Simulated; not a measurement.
# Geometry relaxation of Zn24O25 (charge −2) (part 3 of 3)

Continued. System: Zn24O25 (defect cell, 49 atoms in the cell, total charge −2). Method: DFT PBE, scalar-relativistic, plane waves, PAW, no spin polarisation; cutoff 420 eV, 2×2×2 k-mesh, Gaussian smearing of 0.01 eV. The structure derives from a Materials Project entry. It belongs to a series of runs on one base structure; here: O interstitial, charge -2, atoms relaxed at the host's cell.

**Trajectory as extended XYZ (Å, eV, eV/Å), 4 of the 5 frames kept, from step=1 to step=5**
```
49
Lattice="-3.2794 5.6801 5.2932 -3.2794 -5.6801 5.2932 6.5588 -0.0000 5.2932" Properties=species:S:1:pos:R:3:forces:R:3 step=1 energy=-93831.69740
Zn   -0.0678   -1.9111    7.9061   -0.0072  -0.0749  -0.0251
Zn   -1.6211    1.0143    7.9061   -0.0612   0.0437  -0.0251
Zn    1.5772   -4.7624    7.9091   -0.0353  -0.0038   0.2330
Zn    3.1407   -2.0085    8.0251    0.2923   0.1112   0.0111
Zn   -3.3098   -1.7156    8.0251   -0.0499  -0.3088   0.0111
Zn    1.5570    0.9125    2.6085   -0.3609  -0.2221  -0.3613
Zn    1.6890    0.8968    7.9061    0.0684   0.0312  -0.0251
Zn   -4.9130    1.0153    7.9091    0.0143   0.0324   0.2330
Zn    0.1691    3.7242    8.0251   -0.2424   0.1976   0.0111
Zn   -1.5688    0.8922    2.6085    0.3728  -0.2015  -0.3613
Zn    3.3358    3.7471    7.9091    0.0209  -0.0286   0.2330
Zn    0.0118   -1.8047    2.6085   -0.0119   0.4236  -0.3613
Zn   -1.6577   -0.9922    5.2649   -0.0658  -0.0567  -0.1307
Zn   -3.2612    1.8436    5.2561    0.0528   0.2459  -0.0504
Zn    0.0340   -3.7461    5.2561   -0.2393  -0.0773  -0.0504
Zn    1.6881   -0.9395    5.2649    0.0820  -0.0286  -0.1307
Zn    1.6114   -0.9869   10.5813    0.1157  -0.0849   0.0253
Zn   -3.2985   -3.8851    5.3974    0.0194  -0.4976   0.2072
Zn   -0.0305    1.9317    5.2649   -0.0162   0.0853  -0.1307
Zn    0.0489    1.8889   10.5813    0.0157   0.1427   0.0253
Zn   -1.7153    4.7991    5.3974   -0.4406   0.2320   0.2072
Zn    3.2272    1.9025    5.2561    0.1866  -0.1686  -0.0504
Zn   -1.6603   -0.9021   10.5813   -0.1314  -0.0577   0.0253
Zn    5.0138   -0.9140    5.3974    0.4213   0.2656   0.2072
O    -0.0509   -1.8763    9.9163   -0.0191   0.0919  -0.0230
O    -1.5995    0.9823    9.9163    0.0891  -0.0294  -0.0230
O     1.5250   -4.6887    9.8580   -0.4000   0.2362  -0.4212
O     3.2387   -1.9993   10.0299   -0.0874   0.2579   0.0771
O    -3.3508   -1.8052   10.0299    0.2670  -0.0532   0.0771
O     1.5921    0.9556    4.6497   -0.0390   0.0121   0.1537
O     1.6504    0.8940    9.9163   -0.0700  -0.0624  -0.0230
O    -4.8231    1.0237    9.8580    0.4045   0.2283  -0.4212
O     0.1121    3.8045   10.0299   -0.1796  -0.2046   0.0771
O    -1.6237    0.9010    4.6497    0.0091  -0.0399   0.1537
O     3.2980    3.6651    9.8580   -0.0045  -0.4645  -0.4212
O     0.0315   -1.8567    4.6497    0.0300   0.0278   0.1537
O    -1.6566   -0.8827    7.2886    0.0985   0.1002   0.0073
O    -3.2597    1.9492    7.2591    0.0740  -0.1470  -0.0381
O    -0.0583   -3.7976    7.2591    0.0903   0.1376  -0.0381
O     1.5927   -0.9933    7.2886   -0.1360   0.0352   0.0073
O     1.6209   -0.8778   12.5651   -0.0501   0.0793  -0.1259
O    -3.2931   -3.5682    7.5039    0.0005   0.5553   0.4558
O     0.0638    1.8760    7.2886    0.0376  -0.1354   0.0073
O    -0.0502    1.8426   12.5651   -0.0437  -0.0830  -0.1259
O    -1.4436    4.6360    7.5039    0.4806  -0.2781   0.4558
O     3.3179    1.8483    7.2591   -0.1643   0.0094  -0.0381
O    -1.5706   -0.9648   12.5651    0.0937   0.0037  -0.1259
O     4.7367   -1.0678    7.5039   -0.4811  -0.2772   0.4558
O     0.0000    0.0000    0.9532    0.0000   0.0000   0.0155
49
Lattice="-3.2794 5.6801 5.2932 -3.2794 -5.6801 5.2932 6.5588 -0.0000 5.2932" Properties=species:S:1:pos:R:3:forces:R:3 step=2 energy=-93831.83478
Zn   -0.0773   -1.9147    7.9007   -0.0100  -0.0329  -0.0268
Zn   -1.6195    1.0243    7.9007   -0.0235   0.0251  -0.0268
Zn    1.5661   -4.7664    7.9025   -0.0189  -0.0140   0.1287
Zn    3.1270   -2.0205    8.0403    0.1615   0.0587  -0.0023
Zn   -3.3133   -1.6978    8.0403   -0.0299  -0.1692  -0.0023
Zn    1.5398    0.9036    2.5945   -0.2167  -0.1330  -0.2020
Zn    1.6968    0.8904    7.9007    0.0335   0.0077  -0.0268
Zn   -4.9109    1.0269    7.9025   -0.0027   0.0234   0.1287
Zn    0.1863    3.7183    8.0403   -0.1316   0.1105  -0.0023
Zn   -1.5525    0.8817    2.5945    0.2235  -0.1212  -0.2020
Zn    3.3448    3.7395    7.9025    0.0216  -0.0093   0.1287
Zn    0.0127   -1.7853    2.5945   -0.0068   0.2542  -0.2020
Zn   -1.6619   -0.9976    5.2580   -0.0362  -0.0306  -0.0962
Zn   -3.2576    1.8426    5.2467    0.0490   0.1207  -0.0298
Zn    0.0331   -3.7424    5.2467   -0.1290  -0.0179  -0.0298
Zn    1.6949   -0.9404    5.2580    0.0446  -0.0160  -0.0962
Zn    1.6090   -0.9915   10.5812    0.0755  -0.0551   0.0190
Zn   -3.2995   -3.9032    5.4151    0.0133  -0.1741   0.0402
Zn   -0.0330    1.9380    5.2580   -0.0084   0.0467  -0.0962
Zn    0.0542    1.8892   10.5812    0.0100   0.0929   0.0190
Zn   -1.7305    4.8091    5.4151   -0.1574   0.0755   0.0402
Zn    3.2245    1.8999    5.2467    0.0800  -0.1028  -0.0298
Zn   -1.6632   -0.8976   10.5812   -0.0855  -0.0378   0.0190
Zn    5.0300   -0.9059    5.4151    0.1441   0.0985   0.0402
O    -0.0566   -1.8735    9.9115   -0.0053   0.0459  -0.0131
O    -1.5942    0.9858    9.9115    0.0423  -0.0184  -0.0131
O     1.5132   -4.6839    9.8420   -0.1455   0.0864  -0.1842
O     3.2313   -2.0081   10.0460   -0.0552   0.1527   0.0398
O    -3.3547   -1.7943   10.0460    0.1599  -0.0285   0.0398
O     1.5860    0.9553    4.6440   -0.0017   0.0129   0.1287
O     1.6508    0.8878    9.9115   -0.0371  -0.0275  -0.0131
O    -4.8130    1.0314    9.8420    0.1476   0.0828  -0.1842
O     0.1234    3.8024   10.0460   -0.1047  -0.1242   0.0398
O    -1.6203    0.8959    4.6440   -0.0103  -0.0079   0.1287
O     3.2998    3.6525    9.8420   -0.0020  -0.1692  -0.1842
O     0.0343   -1.8512    4.6440    0.0120  -0.0050   0.1287
O    -1.6581   -0.8726    7.2850    0.0511   0.0501   0.0222
O    -3.2549    1.9581    7.2496    0.0347  -0.0989  -0.0251
O    -0.0683   -3.7979    7.2496    0.0683   0.0795  -0.0251
O     1.5847   -0.9997    7.2850   -0.0689   0.0192   0.0222
O     1.6195   -0.8670   12.5611   -0.0303   0.0383  -0.0690
O    -3.2944   -3.5425    7.5317   -0.0041   0.2389   0.2347
O     0.0734    1.8722    7.2850    0.0178  -0.0693   0.0222
O    -0.0589    1.8360   12.5611   -0.0180  -0.0454  -0.0690
O    -1.4207    4.6243    7.5317    0.2090  -0.1159   0.2347
O     3.3232    1.8398    7.2496   -0.1030   0.0194  -0.0251
O    -1.5606   -0.9690   12.5611    0.0484   0.0071  -0.0690
O     4.7151   -1.0818    7.5317   -0.2048  -0.1230   0.2347
O     0.0000    0.0000    0.9807    0.0000   0.0000   0.1047
49
Lattice="-3.2794 5.6801 5.2932 -3.2794 -5.6801 5.2932 6.5588 -0.0000 5.2932" Properties=species:S:1:pos:R:3:forces:R:3 step=4 energy=-93831.88346
Zn   -0.0886   -1.9177    7.8873    0.0005   0.0024  -0.0001
Zn   -1.6165    1.0355    7.8873    0.0018  -0.0016  -0.0001
Zn    1.5540   -4.7770    7.9031    0.0021   0.0001  -0.0065
Zn    3.1120   -2.0315    8.0474    0.0037   0.0059   0.0038
Zn   -3.3153   -1.6793    8.0474    0.0032  -0.0062   0.0038
Zn    1.5147    0.8902    2.5732   -0.0001  -0.0007   0.0094
Zn    1.7050    0.8821    7.8873   -0.0023  -0.0008  -0.0001
Zn   -4.9140    1.0427    7.9031   -0.0009  -0.0019  -0.0065
Zn    0.2033    3.7108    8.0474   -0.0070   0.0003   0.0038
Zn   -1.5283    0.8667    2.5732    0.0007   0.0003   0.0094
Zn    3.3600    3.7343    7.9031   -0.0012   0.0018  -0.0065
Zn    0.0136   -1.7569    2.5732   -0.0006   0.0004   0.0094
Zn   -1.6700   -0.9970    5.2381   -0.0058  -0.0018   0.0063
Zn   -3.2538    1.8522    5.2376   -0.0010  -0.0047   0.0028
Zn    0.0228   -3.7440    5.2376    0.0046   0.0015   0.0028
Zn    1.6984   -0.9478    5.2381    0.0044  -0.0041   0.0063
Zn    1.6063   -0.9889   10.5813    0.0050  -0.0009   0.0027
Zn   -3.3000   -3.9125    5.4217   -0.0005   0.0062   0.0209
Zn   -0.0284    1.9447    5.2381    0.0014   0.0059   0.0063
Zn    0.0533    1.8856   10.5813   -0.0017   0.0048   0.0027
Zn   -1.7384    4.8141    5.4217    0.0056  -0.0027   0.0209
Zn    3.2309    1.8918    5.2376   -0.0036   0.0032   0.0028
Zn   -1.6596   -0.8967   10.5813   -0.0033  -0.0039   0.0027
Zn    5.0383   -0.9016    5.4217   -0.0052  -0.0035   0.0209
O    -0.0557   -1.8754    9.9038    0.0000  -0.0007  -0.0005
O    -1.5963    0.9859    9.9038   -0.0006   0.0003  -0.0005
O     1.5202   -4.6920    9.8374   -0.0016   0.0002  -0.0060
O     3.2190   -2.0086   10.0600   -0.0012   0.0114  -0.0111
O    -3.3491   -1.7834   10.0600    0.0105  -0.0046  -0.0111
O     1.5904    0.9530    4.6496    0.0003  -0.0010  -0.0045
O     1.6519    0.8895    9.9038    0.0006   0.0004  -0.0005
O    -4.8235    1.0295    9.8374    0.0009   0.0013  -0.0060
O     0.1300    3.7921   10.0600   -0.0092  -0.0067  -0.0111
O    -1.6205    0.9008    4.6496    0.0007   0.0008  -0.0045
O     3.3033    3.6625    9.8374    0.0006  -0.0015  -0.0060
O     0.0301   -1.8538    4.6496   -0.0010   0.0002  -0.0045
O    -1.6598   -0.8624    7.2797    0.0012   0.0015  -0.0036
O    -3.2566    1.9639    7.2432    0.0015   0.0034  -0.0053
O    -0.0725   -3.8022    7.2432   -0.0037  -0.0004  -0.0053
O     1.5767   -1.0062    7.2797   -0.0019   0.0002  -0.0036
O     1.6176   -0.8523   12.5584   -0.0020   0.0022  -0.0034
O    -3.2961   -3.5188    7.5688   -0.0004   0.0001  -0.0006
O     0.0831    1.8686    7.2797    0.0007  -0.0018  -0.0036
O    -0.0707    1.8271   12.5584   -0.0009  -0.0028  -0.0034
O    -1.3993    4.6139    7.5688    0.0003   0.0003  -0.0006
O     3.3291    1.8383    7.2432    0.0022  -0.0030  -0.0053
O    -1.5469   -0.9748   12.5584    0.0029   0.0007  -0.0034
O     4.6954   -1.0951    7.5688    0.0002  -0.0004  -0.0006
O     0.0000    0.0000    1.0383    0.0000   0.0000  -0.0127
49
Lattice="-3.2794 5.6801 5.2932 -3.2794 -5.6801 5.2932 6.5588 -0.0000 5.2932" Properties=species:S:1:pos:R:3:forces:R:3 step=5 energy=-93831.88346
Zn   -0.0886   -1.9177    7.8873    0.0005   0.0024  -0.0001
Zn   -1.6165    1.0355    7.8873    0.0019  -0.0016  -0.0001
Zn    1.5540   -4.7770    7.9031    0.0021   0.0002  -0.0065
Zn    3.1120   -2.0315    8.0474    0.0038   0.0059   0.0038
Zn   -3.3153   -1.6793    8.0474    0.0032  -0.0062   0.0038
Zn    1.5147    0.8902    2.5732    0.0000  -0.0007   0.0094
Zn    1.7050    0.8821    7.8873   -0.0023  -0.0008  -0.0001
Zn   -4.9140    1.0427    7.9031   -0.0009  -0.0019  -0.0065
Zn    0.2033    3.7108    8.0474   -0.0070   0.0003   0.0038
Zn   -1.5283    0.8667    2.5732    0.0006   0.0003   0.0094
Zn    3.3600    3.7343    7.9031   -0.0012   0.0018  -0.0065
Zn    0.0136   -1.7569    2.5732   -0.0006   0.0004   0.0094
Zn   -1.6700   -0.9970    5.2381   -0.0058  -0.0018   0.0064
Zn   -3.2538    1.8522    5.2376   -0.0010  -0.0046   0.0027
Zn    0.0228   -3.7440    5.2376    0.0045   0.0015   0.0027
Zn    1.6984   -0.9478    5.2381    0.0044  -0.0041   0.0064
Zn    1.6063   -0.9889   10.5813    0.0051  -0.0010   0.0027
Zn   -3.3000   -3.9125    5.4217   -0.0005   0.0062   0.0210
Zn   -0.0284    1.9447    5.2381    0.0013   0.0059   0.0064
Zn    0.0533    1.8856   10.5813   -0.0017   0.0049   0.0027
Zn   -1.7384    4.8141    5.4217    0.0056  -0.0027   0.0210
Zn    3.2309    1.8918    5.2376   -0.0035   0.0032   0.0027
Zn   -1.6596   -0.8967   10.5813   -0.0034  -0.0039   0.0027
Zn    5.0383   -0.9016    5.4217   -0.0051  -0.0035   0.0210
O    -0.0557   -1.8754    9.9038    0.0000  -0.0008  -0.0005
O    -1.5963    0.9859    9.9038   -0.0007   0.0003  -0.0005
O     1.5202   -4.6920    9.8374   -0.0018   0.0003  -0.0061
O     3.2190   -2.0086   10.0600   -0.0013   0.0113  -0.0111
O    -3.3491   -1.7834   10.0600    0.0104  -0.0046  -0.0111
O     1.5904    0.9530    4.6496    0.0004  -0.0010  -0.0046
O     1.6519    0.8895    9.9038    0.0006   0.0004  -0.0005
O    -4.8235    1.0295    9.8374    0.0011   0.0014  -0.0061
O     0.1300    3.7921   10.0600   -0.0091  -0.0067  -0.0111
O    -1.6205    0.9008    4.6496    0.0007   0.0008  -0.0046
O     3.3033    3.6625    9.8374    0.0006  -0.0016  -0.0061
O     0.0301   -1.8538    4.6496   -0.0011   0.0002  -0.0046
O    -1.6598   -0.8624    7.2797    0.0012   0.0015  -0.0036
O    -3.2566    1.9639    7.2432    0.0014   0.0034  -0.0053
O    -0.0725   -3.8022    7.2432   -0.0037  -0.0005  -0.0053
O     1.5767   -1.0062    7.2797   -0.0019   0.0003  -0.0036
O     1.6176   -0.8523   12.5584   -0.0021   0.0022  -0.0034
O    -3.2961   -3.5188    7.5688   -0.0004   0.0000  -0.0006
O     0.0831    1.8686    7.2797    0.0007  -0.0018  -0.0036
O    -0.0707    1.8271   12.5584   -0.0009  -0.0029  -0.0034
O    -1.3993    4.6139    7.5688    0.0002   0.0003  -0.0006
O     3.3291    1.8383    7.2432    0.0023  -0.0030  -0.0053
O    -1.5469   -0.9748   12.5584    0.0029   0.0007  -0.0034
O     4.6954   -1.0951    7.5688    0.0002  -0.0004  -0.0006
O     0.0000    0.0000    1.0383    0.0000   0.0000  -0.0130
```

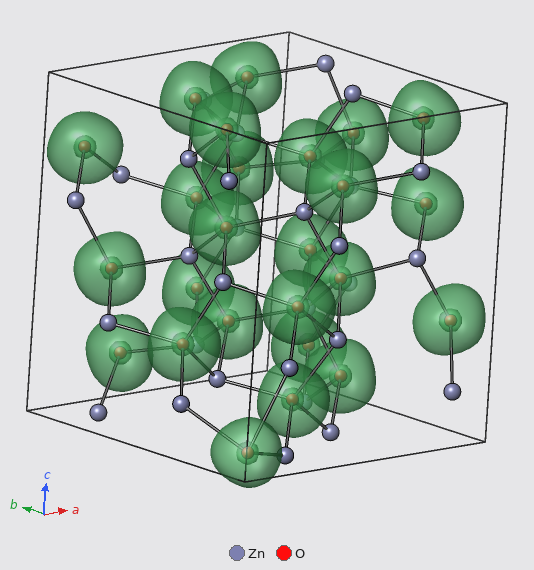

Figure 1. Isosurface of the electron localisation function at 0.6 (green), seen at an oblique angle. Core shells and regions of very low density are left out. Sticks mark near contacts. The outline is the calculation cell. Values along some short contacts: Zn–O (1.90 Å): the ELF is about 0.30 at the midpoint. Zn–O (1.98 Å): the ELF is about 0.25 at the midpoint. In a PAW calculation such maps are meaningful between the atoms, not at the nuclei.

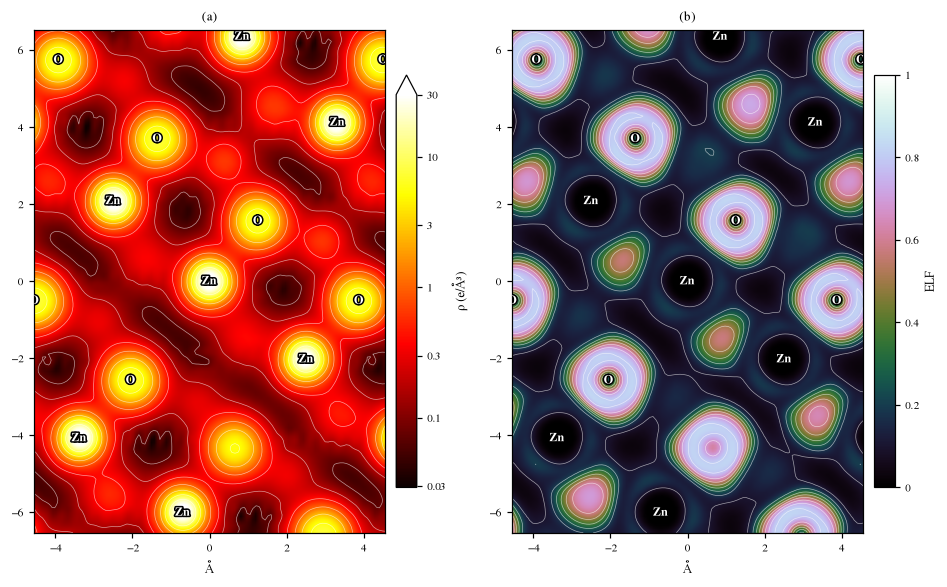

Figure 2. (a) valence electron density; (b) electron localisation function on the (11̄0) plane of the calculation cell. The plane passes through Zn and O nuclei. Zn–O (1.98 Å): the density is about 0.59 e/Å³ at the midpoint; the ELF is about 0.25 at the midpoint. Zn–O (2.05 Å): the density is about 0.51 e/Å³ at the midpoint; the ELF is about 0.20 at the midpoint. Away from the nuclei the density in this plane falls to 0.03 e/Å³ at its lowest.

**Summary**

```csv
quantity,value
outcome,converged
electrons treated,440
free energy,−93831.8835 eV
Fermi energy,8.107 eV
gap on the k-point mesh,1.45 eV
final volume,591.59 Å³
largest force (length of the vector) at the end,0.022 eV/Å
wall time,1.9 min (CPU time 7.7 min)
peak memory,1.8 GiB
```

Hardware used: 4 threads of Arm Neoverse V1. The machine was shared, and the program was a development build.
